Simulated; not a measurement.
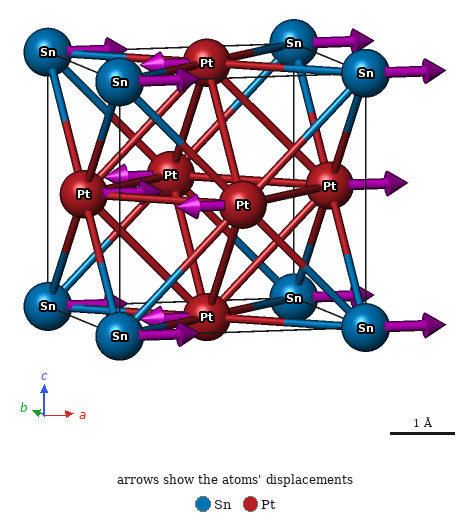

Normal modes of a crystal of SnPt₃ at 1.02 times its rest volume, space group Pm-3m (No. 221), at the zone centre. The optical levels lie at 85 (×3), 99 (×3), 170 (×3) cm⁻¹. One mode is drawn. The purple arrows give the relative displacements of the atoms. Style: ball-and-stick. Shown: the cell of the calculation, slightly off an axis.

The calculation used DFT LDA, scalar-relativistic, plane waves, PAW. Settings: plane-wave cutoff 420 eV; k-point mesh 10 × 10 × 10; occupations fermi dirac; smearing width 0.15 eV; no spin polarisation.

The frequencies depend somewhat on the k-mesh and the smearing.

### To which level does it belong?

The level at 170 cm⁻¹. This is the T₁u mode (triply degenerate; one member of the set is drawn), the highest optical level, infrared-active by symmetry. All motion is along a; the kinetic energy is shared as Pt 78 %, Sn 22 %. The crystal is a metal, so free carriers screen the infrared response.

A run of the LDA phonon calculation behind this took 4.6 min on one thread of Arm Neoverse V1, with a peak memory of 1.8 GiB. Launch command: `dft run input.yaml --threads 1 --pin off --max-ram 3072MiB --backend cpu --events-out ev --progress --plain --runs-dir out`. The host was shared, and the program was a development build.
